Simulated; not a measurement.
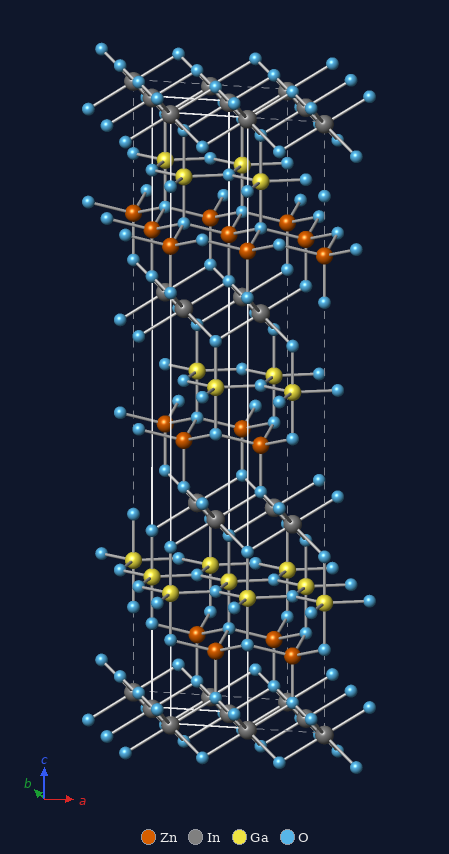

The image is a ball-and-stick drawing of a crystal, viewed slightly off an axis. A block of 2×2×1 cells is shown, with one conventional unit cell in solid outline. A few atoms beyond the faces are included.

ZnInGaO$_{4}$, space group R3m (No. 160), a = 3.31 Å, b = 3.31 Å, c = 25.76 Å, α = 90.00°, β = 90.00°, γ = 120.00°.

All computed values are from DFT, PBE with spin-orbit coupling, plane waves, PAW. Settings: 420 eV cutoff, k-points about 0.22 Å⁻¹ apart, Fermi-Dirac smearing of 0.02 eV, no moments seeded, so the run stays non-magnetic, spinor wavefunctions.

What is the electronic character?

Answer. A semiconductor at this level, with a gap of 1.27 eV, direct.

Which way would the volume go on relaxing?

Answer. The computed pressure is 6.9 GPa (compressed: it would expand).

Source of the structure: a structure listed in the Materials Project. Earlier steps of the study, as a rule a relaxation of our own, may have changed the cell and positions, so they can lie some per cent off the listed ones. It was the input of a calculation with the program.

At this level of theory the run's own cell isn't at rest (compressed, at 7 GPa), so its distances can differ from those at equilibrium, the more so the softer the solid.

Cost: the run behind this (7 atoms in its input) took 64 s of wall time on 4 threads of Intel Xeon Platinum 8488C (Sapphire Rapids), with a peak memory of 1.7 GiB. Command: `dft run input.yaml --threads 4 --pin off --max-ram 5529MiB --backend cpu --events-out ev --progress --plain --runs-dir out`. The host was shared, so the time is rough. The program was a development build.
